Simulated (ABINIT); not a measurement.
# Ag (Im-3m) in ABINIT: further runs

The runs below take Ag through equation of state, with LDA, PBEsol, BLYP, AM05.

Everything below comes from runs of ABINIT 10.8.3 (patched build). Logs are shortened: lines on timing, memory, paths and dates and some standing lists are left out, and cuts for length are marked. The log counts tension as positive stress, the text compression.

**1. The structure**

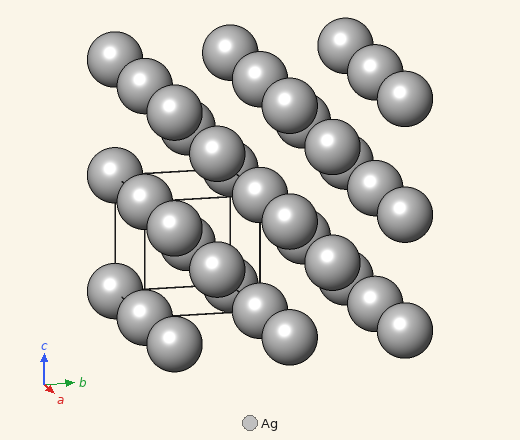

The structure, seen slightly off an axis (silver light grey).

This isn't the form of Ag at room conditions, which is fcc.

**2. Equation of state, LDA**

Contents of run.abi:

```
ndtset 7
getwfk -1
scalecart1 3*0.9795861087
scalecart2 3*0.9864848297
scalecart3 3*0.9932883884
scalecart4 3*1.0000000000
scalecart5 3*1.0066227096
scalecart6 3*1.0131594038
scalecart7 3*1.0196128224

pp_dirpath "./"
pseudos "Ag.GGA_PBE-JTH.xml"

acell 5.4191238562 5.4191238562 5.4191238562
rprim
    -0.5773502692     0.5773502692     0.5773502692
     0.5773502692    -0.5773502692     0.5773502692
     0.5773502692     0.5773502692    -0.5773502692
ntypat 1
znucl 47
natom 1
typat 1
xred
     0.0000000000     0.0000000000     0.0000000000

ecut 20.0
pawecutdg 40.0

kptopt 1
ngkpt 11 11 11
nshiftk 1
shiftk 0.0 0.0 0.0

ixc 7

nband 10
occopt 3
tsmear 0.00183747

nstep 100
tolvrs 1.0e-9

iomode 3
prtwf 1
prtden 0
prteig 0
prtebands 0
enunit 1
```

Potentials or basis: JTH PAW PBE v2.0.

Launch:

```
abinit run.abi > log 2>&1
```

run.abo:

```text
.Version 10.8.3 of ABINIT
 DATASET    1 : space group Im -3 m (#229); Bravais cI (body-center cubic)
================================================================================
 Values of the parameters that define the memory need for DATASET  1.
     intxc =       0    ionmov =       0      iscf =      17    lmnmax =      18
     lnmax =       6     mgfft =      24  mpssoang =       3    mqgrid =    3001
     natom =       1  nloc_mem =       2    nspden =       1   nspinor =       1
    nsppol =       1      nsym =      48    n1xccc =       1    ntypat =       1
    occopt =       3   xclevel =       1
       mpw =         499          nfft =       13824          nkpt =          56
 PAW method is used; the additional fine FFT grid is defined by:
   mgfftf=        32    nfftf =     32768
================================================================================
================================================================================
[... 71 lines left out ...]
 DATASET    7 : space group Im -3 m (#229); Bravais cI (body-center cubic)
================================================================================
 Values of the parameters that define the memory need for DATASET  7.
     intxc =       0    ionmov =       0      iscf =      17    lmnmax =      18
     lnmax =       6     mgfft =      24  mpssoang =       3    mqgrid =    3001
     natom =       1  nloc_mem =       2    nspden =       1   nspinor =       1
    nsppol =       1      nsym =      48    n1xccc =       1    ntypat =       1
    occopt =       3   xclevel =       1
       mpw =         571          nfft =       13824          nkpt =          56
 PAW method is used; the additional fine FFT grid is defined by:
   mgfftf=        32    nfftf =     32768
================================================================================
================================================================================

--------------------------------------------------------------------------------
------------- Echo of variables that govern the present computation ------------
--------------------------------------------------------------------------------
 -outvars: echo values of preprocessed input variables --------
            acell      5.4191238562E+00  5.4191238562E+00  5.4191238562E+00 Bohr
              amu      1.07868200E+02
             ecut      2.00000000E+01 Hartree
           enunit           1
           getwfk          -1
                       outvar_i_n : Printing only first  50 k-points.
              ixc           7
           jdtset        1    2    3    4    5    6    7
                       outvar_i_n : Printing only first  50 k-points.
         kptrlatt       11    0    0      0   11    0      0    0   11
          kptrlen1     5.83934830E+01
          kptrlen2     5.88047182E+01
          kptrlen3     5.92102808E+01
          kptrlen4     5.96103624E+01
          kptrlen5     6.00051445E+01
          kptrlen6     6.03947992E+01
          kptrlen7     6.07794899E+01
            natom           1
            nband          10
           ndtset           7
            ngfft          24      24      24
          ngfftdg          32      32      32
             nkpt          56
            nstep         100
             nsym          48
           ntypat           1
                       prtocc : prtvol=0, do not print more k-points.
           occopt           3
        pawecutdg      4.00000000E+01 Hartree
           prtden           0
        prtebands           0
           prteig           0
            rprim1    -5.6556430356E-01  5.6556430356E-01  5.6556430356E-01
                       5.6556430356E-01 -5.6556430356E-01  5.6556430356E-01
                       5.6556430356E-01  5.6556430356E-01 -5.6556430356E-01
            rprim2    -5.6954728199E-01  5.6954728199E-01  5.6954728199E-01
                       5.6954728199E-01 -5.6954728199E-01  5.6954728199E-01
                       5.6954728199E-01  5.6954728199E-01 -5.6954728199E-01
            rprim3    -5.7347531844E-01  5.7347531844E-01  5.7347531844E-01
                       5.7347531844E-01 -5.7347531844E-01  5.7347531844E-01
                       5.7347531844E-01  5.7347531844E-01 -5.7347531844E-01
            rprim4    -5.7735026920E-01  5.7735026920E-01  5.7735026920E-01
                       5.7735026920E-01 -5.7735026920E-01  5.7735026920E-01
                       5.7735026920E-01  5.7735026920E-01 -5.7735026920E-01
            rprim5    -5.8117389237E-01  5.8117389237E-01  5.8117389237E-01
                       5.8117389237E-01 -5.8117389237E-01  5.8117389237E-01
                       5.8117389237E-01  5.8117389237E-01 -5.8117389237E-01
            rprim6    -5.8494785453E-01  5.8494785453E-01  5.8494785453E-01
                       5.8494785453E-01 -5.8494785453E-01  5.8494785453E-01
                       5.8494785453E-01  5.8494785453E-01 -5.8494785453E-01
            rprim7    -5.8867373749E-01  5.8867373749E-01  5.8867373749E-01
                       5.8867373749E-01 -5.8867373749E-01  5.8867373749E-01
                       5.8867373749E-01  5.8867373749E-01 -5.8867373749E-01
          spgroup         229
           tolvrs      1.00000000E-09
           tsmear      1.83747000E-03 Hartree
            typat      1
           useylm           1
                       outvars : Printing only first  50 k-points.
            znucl       47.00000

================================================================================

 chkinp: Checking input parameters for consistency, jdtset=   1.

 chkinp: Checking input parameters for consistency, jdtset=   2.
[... 35 lines left out ...]
 getcut: wavevector=  0.0000  0.0000  0.0000  ngfft=  24  24  24
         ecut(hartree)=     20.000   => boxcut(ratio)=   2.24574

 getcut : COMMENT -
  Note that boxcut > 2.2 ; recall that boxcut=Gcut(box)/Gcut(sphere) = 2
  is sufficient for exact treatment of convolution.
  Such a large boxcut is a waste : you could raise ecut
  e.g. ecut=   25.216735 Hartrees makes boxcut=2

 Fine grid specifications (used for densities):

 getcut: wavevector=  0.0000  0.0000  0.0000  ngfft=  32  32  32
         ecut(hartree)=     40.000   => boxcut(ratio)=   2.11937

--- Pseudopotential description ------------------------------------------------
- pspini: atom type   1  psp file is ./Ag.GGA_PBE-JTH.xml
 Pseudopotential format is: paw10
 basis_size (lnmax)=  6 (lmn_size= 18), orbitals=   0   0   1   1   2   2
 Spheres core radius: rc_sph= 2.51516130
 Shapefunction is BESSEL type: shapef(r,l)=aa(1,l)*jl(q(1,l)*r)+aa(2,l)*jl(q(2,l)*r)
 Radius for shape functions =  2.20290272
 Compensation charge density is not taken into account in XC energy/potential

   4.44827459E+02                                ecore*ucvol(ha*bohr**3)
--------------------------------------------------------------------------------

================================================================================

--- !BeginCycle
iteration_state: {dtset: 1, }
solver: {iscf: 17, nstep: 100, nline: 4, wfoptalg: 10, }
tolerances: {tolvrs: 1.00E-09, }
...
[... 154 lines left out ...]
 getcut: wavevector=  0.0000  0.0000  0.0000  ngfft=  24  24  24
         ecut(hartree)=     20.000   => boxcut(ratio)=   2.23003

 getcut : COMMENT -
  Note that boxcut > 2.2 ; recall that boxcut=Gcut(box)/Gcut(sphere) = 2
  is sufficient for exact treatment of convolution.
  Such a large boxcut is a waste : you could raise ecut
  e.g. ecut=   24.865275 Hartrees makes boxcut=2

 Fine grid specifications (used for densities):

 getcut: wavevector=  0.0000  0.0000  0.0000  ngfft=  32  32  32
         ecut(hartree)=     40.000   => boxcut(ratio)=   2.10455
--------------------------------------------------------------------------------
[... 162 lines left out ...]
 getcut: wavevector=  0.0000  0.0000  0.0000  ngfft=  24  24  24
         ecut(hartree)=     20.000   => boxcut(ratio)=   2.21476

 getcut : COMMENT -
  Note that boxcut > 2.2 ; recall that boxcut=Gcut(box)/Gcut(sphere) = 2
  is sufficient for exact treatment of convolution.
  Such a large boxcut is a waste : you could raise ecut
  e.g. ecut=   24.525811 Hartrees makes boxcut=2

 Fine grid specifications (used for densities):

 getcut: wavevector=  0.0000  0.0000  0.0000  ngfft=  32  32  32
         ecut(hartree)=     40.000   => boxcut(ratio)=   2.09013
--------------------------------------------------------------------------------
[... 811 lines left out ...]
-Cartesian components of stress tensor (GPa)         [Pressure= -1.4459E+01 GPa]
- sigma(1 1)=  1.44586242E+01  sigma(3 2)=  0.00000000E+00
- sigma(2 2)=  1.44586242E+01  sigma(3 1)=  0.00000000E+00
- sigma(3 3)=  1.44586242E+01  sigma(2 1)=  0.00000000E+00

== END DATASET(S) ==============================================================
================================================================================

 -outvars: echo values of variables after computation  --------
            acell      5.4191238562E+00  5.4191238562E+00  5.4191238562E+00 Bohr
           etotal1    -3.8338491905E+01
           etotal2    -3.8337884214E+01
           etotal3    -3.8337126963E+01
           etotal4    -3.8336241235E+01
           etotal5    -3.8335246309E+01
           etotal6    -3.8334158425E+01
           etotal7    -3.8332991911E+01
            fcart1    -0.0000000000E+00 -0.0000000000E+00 -0.0000000000E+00
            fcart2    -0.0000000000E+00 -0.0000000000E+00 -0.0000000000E+00
            fcart3    -0.0000000000E+00 -0.0000000000E+00 -0.0000000000E+00
            fcart4    -0.0000000000E+00 -0.0000000000E+00 -0.0000000000E+00
            fcart5    -0.0000000000E+00 -0.0000000000E+00 -0.0000000000E+00
            fcart6    -0.0000000000E+00 -0.0000000000E+00 -0.0000000000E+00
            fcart7    -0.0000000000E+00 -0.0000000000E+00 -0.0000000000E+00
            rprim1    -5.6556430356E-01  5.6556430356E-01  5.6556430356E-01
                       5.6556430356E-01 -5.6556430356E-01  5.6556430356E-01
                       5.6556430356E-01  5.6556430356E-01 -5.6556430356E-01
[... 17 lines left out ...]
                       5.8867373749E-01  5.8867373749E-01 -5.8867373749E-01
           strten1     2.1554825484E-04  2.1554825484E-04  2.1554825484E-04
                       0.0000000000E+00  0.0000000000E+00  0.0000000000E+00
           strten2     2.8134017926E-04  2.8134017926E-04  2.8134017926E-04
                       0.0000000000E+00  0.0000000000E+00  0.0000000000E+00
           strten3     3.3784357996E-04  3.3784357996E-04  3.3784357996E-04
                       0.0000000000E+00  0.0000000000E+00  0.0000000000E+00
           strten4     3.8613425146E-04  3.8613425146E-04  3.8613425146E-04
                       0.0000000000E+00  0.0000000000E+00  0.0000000000E+00
           strten5     4.2728697037E-04  4.2728697037E-04  4.2728697037E-04
                       0.0000000000E+00  0.0000000000E+00  0.0000000000E+00
           strten6     4.6213237150E-04  4.6213237150E-04  4.6213237150E-04
                       0.0000000000E+00  0.0000000000E+00  0.0000000000E+00
           strten7     4.9143864670E-04  4.9143864670E-04  4.9143864670E-04
                       0.0000000000E+00  0.0000000000E+00  0.0000000000E+00
 Calculation completed.
```

Wall time 39 s (1 thread of Arm Neoverse V1, shared host); peak memory 0.12 GiB.

Results:

```yaml
Equilibrium_volume: "16.16 Å³/atom (rough: see the caveat)"
Bulk_modulus: 135 GPa (rough)
```

Energy against volume, from the lowest point:
```
volume (Å³/atom)  energy (meV/atom)
          17.065               0.00
          17.428              16.54
          17.791              37.14
          18.154              61.24
          18.517              88.32
          18.880             117.92
          19.243             149.66
```

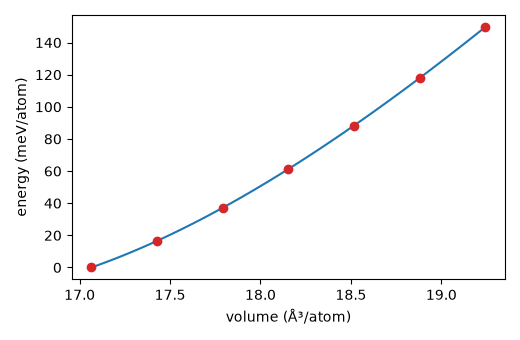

Energy against volume with the fitted curve.

Caveat: pressures at fixed basis lie under the slope of the energies; the minimum lies outside the volumes run; the PAW data sets were made with another functional, which shifts forces and pressure a little.

(Part 1 of 2 ends here.)
